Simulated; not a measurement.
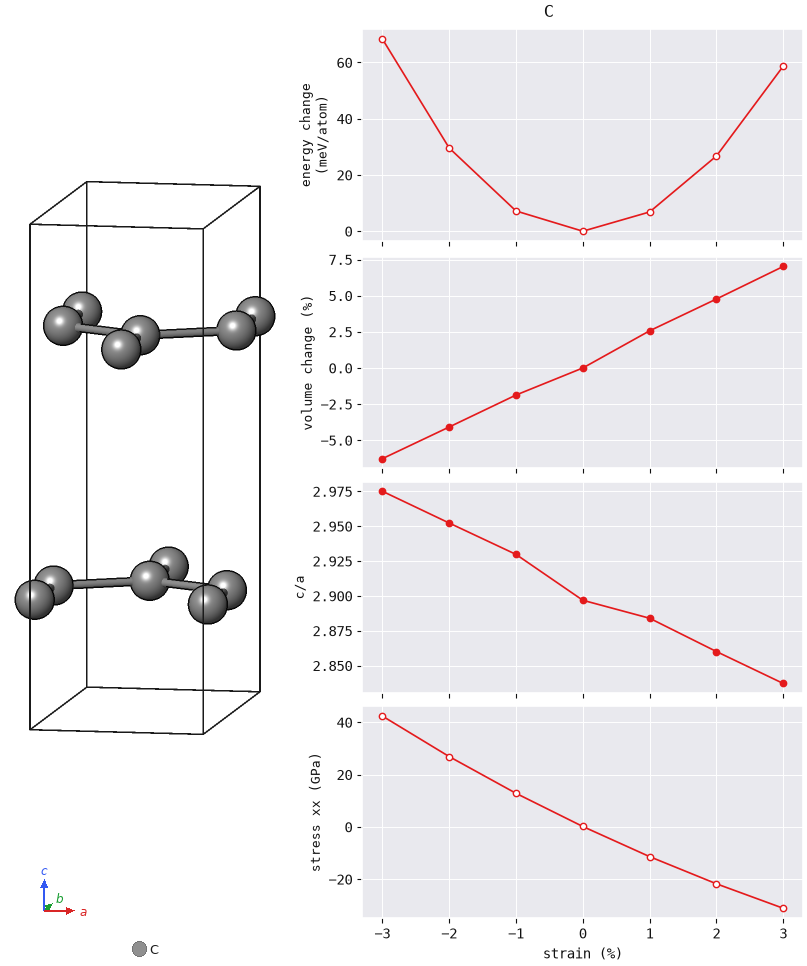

Computed with an electronic-structure code: energy, stress and cell of a relaxed crystal along a series of strains, atoms and what the cell freedom names relaxed within the symmetry; stress is positive in compression; plane waves with PAW datasets, Γ-centred k mesh; energies extrapolated to zero smearing. Level: r2SCAN, no spin polarisation.

wave cutoff 500 eV; k mesh 14×8×6; occupations Gaussian; smearing width 0.1 eV; strain kind biaxial in the ab plane; cell freedom length and tilt of c free.

Cell as given: a = 2.456 Å, b = 4.253 Å, c = 7.116 Å, α = 90.00°, β = 90.00°, γ = 90.00°; 8 atoms.

Figure. Energy change, volume change, c/a and stress xx against strain for C, space group Fmmm (No. 69). The cell is drawn beside the plot.

The energy rises on both sides of the starting structure, which is therefore the lowest of these points. The energy change is 68.35 meV/atom at strain −3 % and 58.70 meV/atom at 3 %; the lowest computed point is at strain 0 % (0.00 meV/atom). The volume change rises from −6.27 % at strain −3 % to 7.02 % at 3 %. The c/a falls from 2.9751 at strain −3 % to 2.8372 at 3 %. The stress xx falls from 42.40 GPa at strain −3 % to −31.12 GPa at 3 %, and changes sign near 0 %.

Limits of the calculation: a crossing between the sampled k points may be missed; the gap is small or closes, and spin-orbit coupling could change it; given cell holds a small stress on this mesh; structure snapped to symmetry.

Wall time of the runs with 8 atoms in the input: r2SCAN single point, 25 s on one thread of Intel Xeon Platinum 8375C (Ice Lake); r2SCAN cell relaxation (6 runs), 2.2 to 4.3 min each on one thread of Intel Xeon Platinum 8488C (Sapphire Rapids). Each time covers all that its run computed. The hosts were shared with other jobs. The program was a development build.
